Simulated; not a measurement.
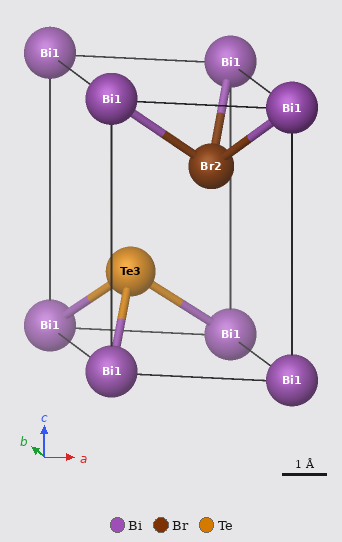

**Figure 1.** The structure (ball-and-stick view of the cell of the calculation, seen slightly off an axis; atoms are numbered from 1 in the order of the input). Near neighbours in the crystal (not all of them lie inside the picture): Bi has 3 Br at 3.08 Å and 3 Te at 3.01 Å; Br has 3 Bi at 3.08 Å; Te has 3 Bi at 3.01 Å.

## BiTeBr: dielectric-response calculation

BiTeBr (3 atoms in the cell), computed with DFT PBEsol, scalar-relativistic, plane waves, PAW, no spin polarisation.

The structure derives from a Materials Project entry. It belongs to a series of runs on one base structure; here: independent-particle optical spectrum. Figures and captions count atoms from 1; the log counts them from 0 in places.

The input
```yaml
crystal:
  lattice:
    - [4.2619601312, 0.0, 0.0]
    - [-2.1309800656, 3.6909657435, 0.0]
    - [0.0, 0.0, 6.5691077081]
  atoms:
    - { symbol: Bi, position: [0.0, 0.0, 0.0057104968] }
    - { symbol: Br, position: [0.6666666667, 0.3333333333, 0.7235622468] }
    - { symbol: Te, position: [0.3333333333, 0.6666666667, 0.2707272564] }
basis:
  ecutwfc: 420
  ecutrho_ratio: 4
kpoints:
  mp_grid: { grid: [10, 10, 6] }
hamiltonian:
  xc: pbesol
scf:
  occupations: { method: gaussian, width: 0.05 }
  n_extra_bands: 25
output:
  forces: true
  stress: true
  eigenvalues: true
  optics: { de: 0.05 }
  efg: {}
```

Command:
```bash
dft run input.yaml --threads 4 --pin off --max-ram 7168MiB --backend cpu --events-out ev --progress --plain --runs-dir out
```

The program's output
```
scf.n_extra_bands = 25 over 19 filled bands (N_el = 38.0): the run solves 44 bands
Te, Bi: output.efg is read without spin–orbit coupling, which moves field gradients at and beside such atoms by some per cent and up to a factor of two; PAW files take it under magnetization.noncollinear and magnetization.spin_orbit
Engine: dft, aarch64-unknown-linux-gnu
Pseudopotentials: kind: paw
Pseudopotential: Bi, paw, valence charge 15, recommended cutoff 420 eV (normal), Bi.paw
Pseudopotential: Br, paw, valence charge 7, recommended cutoff 420 eV (normal), Br.paw
Pseudopotential: Te, paw, valence charge 16, recommended cutoff 420 eV (normal), Te.paw
Functional definition: PBEsol
  exchange = pbesol_x
  correlation = pbesol_c
Crystal: 3 atoms, lattice volume = 103.337 Å³
Basis set: ecut = 420 eV, 1971 PW (Γ), exchange–correlation on 60×60×90 points (8 copies of the dense FFT grid, shifted against one another)
Bands: 44, of which v1, the nominal top of the filled ones, is band 19 counted from 1 (18 counted from 0)
Symmetry: 6 space group operations
Space group: P3m1 (ITA 156), of the structure as read, at distance tolerance 4.7e-5 Å
k-points: 72 of 600 (time reversal used)
Non-local potential: Bi, projectors of the file, l = 0: 2, l = 1: 2, l = 2: 2, l = 3: 2
Non-local potential: Br, projectors of the file, l = 0: 2, l = 1: 2, l = 2: 2
Non-local potential: Te, projectors of the file, l = 0: 2, l = 1: 2, l = 2: 2, l = 3: 2
PAW form: soft (Blöchl's): semilocal exchange-correlation on the pseudo side does not see the compensation charge
PAW frozen core: Bi, regenerated for the run's functional, and the local potential with it (the file was generated under x = pbe(κ = 0.804, μ = 0.2195149727645171), c = pbe(β = 0.06672455060314922))
PAW frozen core: Br, regenerated for the run's functional, and the local potential with it (the file was generated under x = pbe(κ = 0.804, μ = 0.2195149727645171), c = pbe(β = 0.06672455060314922))
PAW frozen core: Te, regenerated for the run's functional, and the local potential with it (the file was generated under x = pbe(κ = 0.804, μ = 0.2195149727645171), c = pbe(β = 0.06672455060314922))
PAW one-centre angular grid: Bi, 590 points (default); XC on 64 Gauss nodes
PAW one-centre angular grid: Br, 110 points (default); XC on 64 Gauss nodes
PAW one-centre angular grid: Te, 590 points (default); XC on 64 Gauss nodes
Initial density: superposition of atomic densities (neutral atoms: chi_scale 0, normalization atom), corrected by the library's trained network
Initial wavefunctions: pseudopotential atomic-orbital guess
Functional: x = pbesol(κ = 0.804, μ = 0.12345679012345678), c = pbesol(β = 0.046)
SCF iter   1: F=—  HF=-21881.403365 eV  |F-HF|=—  |Δ(HF+E_count)|=         —  Δρ=1.92e-3  dr2=6.08e-3  ethr=1.77e-3  ⟨swp⟩=7.7  Hψ=17208  notcnv=0  defer=858
preconditioner: auto → Resta (q_TF=auto, 2.309 Å⁻¹)  ε∞=1.8  [insulator: Δε(μ)=1.097 eV  Ē_g=17.246 eV  σ=0.050 eV  W_gap=1.00  n_scr=22 (ndim 8)  ℏωp=15.5 eV  f_vac=0.045  D(μ)=0.00/eV (n_scr^D=0)  ε∞_Penn≈1.8]
SCF iter   2: F=—  HF=-21881.400965 eV  |F-HF|=—  |Δ(HF+E_count)|=   2.40e-3  Δρ=9.63e-4  dr2=1.18e-3  ethr=1.60e-5  ⟨swp⟩=2.5  Hψ=4908  notcnv=0  defer=1194
SCF iter   3: F=—  HF=-21881.400961 eV  |F-HF|=—  |Δ(HF+E_count)|=   3.73e-6  Δρ=4.79e-4  dr2=2.86e-4  ethr=3.10e-6  ⟨swp⟩=2.8  Hψ=2781  notcnv=0  defer=1194
SCF iter   4: F=—  HF=-21881.401025 eV  |F-HF|=—  |Δ(HF+E_count)|=   6.43e-5  Δρ=1.46e-4  dr2=3.50e-5  ethr=7.52e-7  ⟨swp⟩=2.1  Hψ=2333  notcnv=0  defer=1194
SCF iter   5: F=—  HF=-21881.401028 eV  |F-HF|=—  |Δ(HF+E_count)|=   2.96e-6  Δρ=5.66e-5  dr2=3.93e-6  ethr=9.21e-8  ⟨swp⟩=3.0  Hψ=3113  notcnv=0  defer=1194
SCF iter   6: F=—  HF=-21881.401034 eV  |F-HF|=—  |Δ(HF+E_count)|=   6.27e-6  Δρ=1.41e-5  dr2=4.59e-7  ethr=1.03e-8  ⟨swp⟩=2.1  Hψ=2315  notcnv=0  defer=1194
SCF iter   7: F=—  HF=-21881.401035 eV  |F-HF|=—  |Δ(HF+E_count)|=   1.79e-7  Δρ=5.75e-6  dr2=4.10e-8  ethr=1.21e-9  ⟨swp⟩=2.1  Hψ=2398  notcnv=0  defer=1194
SCF iter   8: F=—  HF=-21881.401035 eV  |F-HF|=—  |Δ(HF+E_count)|=   7.02e-8  Δρ=1.39e-6  dr2=2.49e-9  ethr=1.08e-10  ⟨swp⟩=2.0  Hψ=2401  notcnv=0  defer=1194
SCF iter   9: F=—  HF=-21881.401035 eV  |F-HF|=—  |Δ(HF+E_count)|=   5.80e-9  Δρ=2.81e-7  dr2=1.23e-10  ethr=6.55e-12  ⟨swp⟩=2.0  Hψ=2977  notcnv=0  defer=1194
SCF iter  10: F=-21881.401035 eV  HF=-21881.401035 eV  |F-HF|=1.82e-11  |Δ(HF+E_count)|=  3.17e-10  Δρ=6.38e-8  dr2=5.80e-12  ethr=1.00e-12  ⟨swp⟩=15.2  Hψ=24902  notcnv=0
SCF 1 converged in 10 iterations: F = -21881.401035 eV  dr2 = 5.80e-12
  greatest PAW one-centre occupation: 0.998 electrons in one spin orbital (limit 2), on the Te atom at site 2 (counted from 0), in its partial waves of l = 2
```

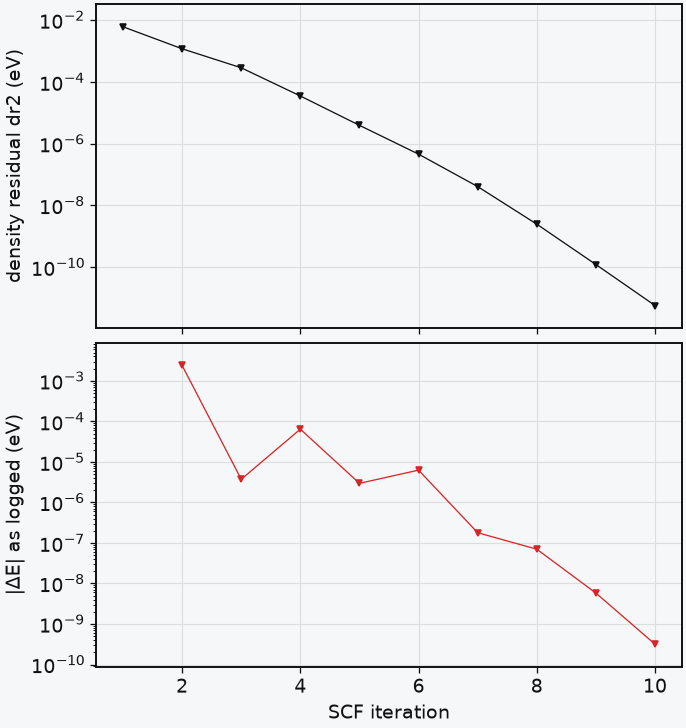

**Figure 2.** Convergence of the self-consistent field: density residual dr2 and size of the energy change against the SCF iteration. The residual falls at every step.

```
Optics k sum: 0 of 72 k-points
Optics k sum: 4 of 72 k-points
Optics k sum: 8 of 72 k-points
Optics k sum: 11 of 72 k-points
Optics k sum: 15 of 72 k-points
Optics k sum: 18 of 72 k-points
Optics k sum: 22 of 72 k-points
Optics k sum: 26 of 72 k-points
Optics k sum: 29 of 72 k-points
Optics k sum: 33 of 72 k-points
Optics k sum: 36 of 72 k-points
Optics k sum: 40 of 72 k-points
Optics k sum: 44 of 72 k-points
Optics k sum: 47 of 72 k-points
Optics k sum: 51 of 72 k-points
Optics k sum: 54 of 72 k-points
Optics k sum: 58 of 72 k-points
Optics k sum: 62 of 72 k-points
Optics k sum: 65 of 72 k-points
Optics k sum: 69 of 72 k-points
Optics k sum: 72 of 72 k-points
Optics k sum: 0 of 72 k-points
Optics k sum: 4 of 72 k-points
Optics k sum: 8 of 72 k-points
Optics k sum: 11 of 72 k-points
Optics k sum: 15 of 72 k-points
Optics k sum: 18 of 72 k-points
Optics k sum: 22 of 72 k-points
Optics k sum: 26 of 72 k-points
Optics k sum: 29 of 72 k-points
Optics k sum: 33 of 72 k-points
Optics k sum: 36 of 72 k-points
Optics k sum: 40 of 72 k-points
Optics k sum: 44 of 72 k-points
Optics k sum: 47 of 72 k-points
Optics k sum: 51 of 72 k-points
Optics k sum: 54 of 72 k-points
Optics k sum: 58 of 72 k-points
Optics k sum: 62 of 72 k-points
Optics k sum: 65 of 72 k-points
Optics k sum: 69 of 72 k-points
Optics k sum: 72 of 72 k-points
NSCF: frozen V_eff on 1 k-points
NSCF: frozen V_eff on 1 k-points
SCF converged after 10 iterations
Free energy (F): -21881.401035 eV
Harris-Foulkes:  -21881.401035 eV  (|F-HF|=1.82e-11)
Internal energy: -21881.401035 eV  (E = F + TS)
E sigma→0 (E₀):  -21881.401035 eV
Fermi energy:    6.883627 eV
--- Per-component energies (eV) ---
  E_band       = -440.996958
  E_kinetic    = 615.030234
  E_local      = -3614.284243  (includes V_loc(G=0)·N_el)
  E_nonlocal   = 326.269350
  E_hartree    = 1631.370690
  E_xc         = -535.194965
  E_vxc        = -351.989126  (∫ρ·V_xc dr)
  E_paw        = -17296.578524  (= ΣΔE_a)
  E_vpaw       = -678.763914  (= ΣTr[D̂ρ^β])
  E_aug_tail   = -0.000658  (compensation charges beyond the density's cutoff)
  E_ewald      = -3008.569757
  E_core_change = 0.556838  (= ΣΔE_core)
  E_smearing   = -0.000000  (= −TS)
  E_closure    = 0.000000  (closes the sum)
  Σ components = -21881.401035   (vs F -21881.401035, Δ=0.00e0)
--- Forces (eV/Å), atoms counted from 1 ---
  atom   1  Bi     0.00000000    -0.00000000    -0.00004430
  atom   2  Br     0.00000000     0.00000000    -0.00019957
  atom   3  Te     0.00000000     0.00000000     0.00024410
  max |Σ_I F_I| component: 2.26e-7 eV/Å
--- Stress (GPa, compression-positive) ---
       -0.003991       0.000000      -0.000000
        0.000000      -0.003991      -0.000000
        0.000000      -0.000000       0.000045
  P = ⅓ Tr σ = -0.0026 GPa (-0.026 kbar)
--- PAW observables at the nuclei: V_zz in 10²¹ V/m², potentials from the cell's mean, atoms counted from 1 ---
  atom   1  Bi V_zz =    +1.768235   η = 0.0000   by run symmetry: allowed
            electrostatic potential = -17826.420918 V   contact ρ = none
  atom   2  Br V_zz =    +4.234797   η = 0.0000   by run symmetry: allowed
            electrostatic potential = -4909.267236 V   contact ρ = none
  atom   3  Te V_zz =    -3.798740   η = 0.0000   by run symmetry: allowed
            electrostatic potential = -8646.354675 V   contact ρ = none
--- Band table (eV; the first three rows and the last of 72) ---
  k-point 0: bands = ["-29.6597", "-29.6597", "-29.6480", "-29.6480", "-29.6422", "-16.2621", "-16.2621", "-16.2501", "-16.2449", "-16.2449", "-8.3055", "-5.7212", "-2.1679", "4.2573", "4.3627", "4.3627", "5.4406", "5.6683", "5.6683", "7.9251", "8.7116", "8.7116", "12.6459", "13.3633", "13.9170", "14.1109", "14.1109", "15.1291", "15.1291", "15.6176", "15.6176", "16.6019", "17.5742", "20.5518", "21.6905", "21.6905", "22.7361", "22.7361", "22.7656", "23.2878", "23.2878", "24.6830", "24.6830", "24.7956"]
  k-point 1: bands = ["-29.6597", "-29.6597", "-29.6480", "-29.6480", "-29.6422", "-16.2621", "-16.2621", "-16.2501", "-16.2449", "-16.2449", "-8.2951", "-5.7631", "-2.0944", "4.0248", "4.3556", "4.3556", "5.6897", "5.6994", "5.6994", "7.8264", "8.6453", "8.6453", "12.7099", "13.0954", "13.8961", "13.8961", "14.4436", "15.3901", "15.3901", "15.9673", "16.0415", "16.0415", "18.4570", "19.8385", "20.3918", "20.3918", "22.0904", "22.0904", "22.7562", "24.1341", "24.1341", "24.6392", "25.8952", "25.8952"]
  k-point 2: bands = ["-29.6597", "-29.6597", "-29.6480", "-29.6480", "-29.6422", "-16.2621", "-16.2621", "-16.2501", "-16.2449", "-16.2449", "-8.2739", "-5.8446", "-1.9465", "3.6753", "4.3422", "4.3422", "5.7635", "5.7635", "6.1081", "7.5932", "8.5141", "8.5141", "12.4152", "13.5766", "13.6092", "13.6092", "14.6792", "15.7209", "16.0931", "16.0931", "16.8914", "16.8914", "18.3034", "18.8625", "18.8625", "20.5363", "20.6364", "20.6364", "21.5391", "25.2489", "25.8270", "25.8270", "26.3507", "26.6737"]
  k-point 71: bands = ["-29.6590", "-29.6586", "-29.6484", "-29.6482", "-29.6412", "-16.2681", "-16.2608", "-16.2466", "-16.2435", "-16.2381", "-7.8487", "-4.2420", "-3.6266", "2.1440", "2.3758", "2.7464", "5.0229", "5.4139", "5.8032", "8.4253", "9.2921", "9.6978", "13.1071", "13.5460", "13.9799", "14.6944", "15.3756", "15.9462", "17.9983", "18.5967", "19.1574", "19.9780", "20.0490", "21.0019", "21.7590", "22.4915", "22.9966", "23.2149", "23.4351", "23.4987", "23.8056", "24.3553", "24.5006", "24.7755"]
```

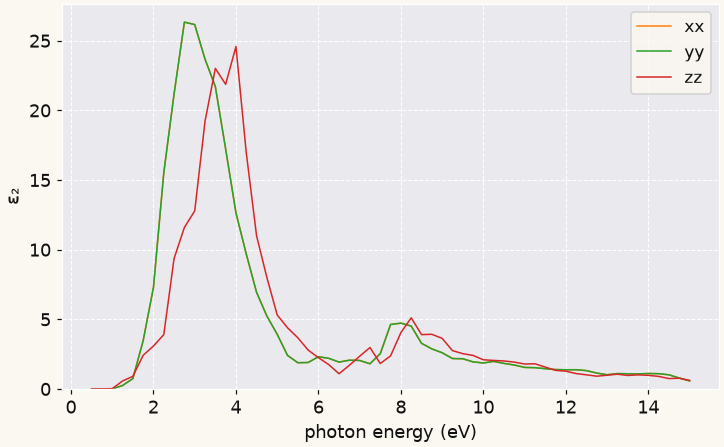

**Figure 3.** Imaginary part of the dielectric function from interband transitions of independent particles. Its largest value, about 22 on average over the axes, is at 3.2 eV.

Key numbers

- outcome: converged
- space group (tolerance 0.01 Å): P3m1 (156)
- electrons treated: 38
- free energy: −21881.4010 eV
- Fermi energy: 6.884 eV
- gap on the k-point mesh: 1.11 eV
- pressure: 0.00 GPa
- largest force (length of the vector): under 0.001 eV/Å
- hardware: 4 threads of Arm Neoverse N1, 98 GiB of memory available, shared host
- wall time: 2 min (CPU time 7.9 min)
- peak memory: 1.3 GiB

Notes

The program warns: the field gradients leave out spin–orbit coupling. Spin–orbit coupling is left out, which matters for Bi.
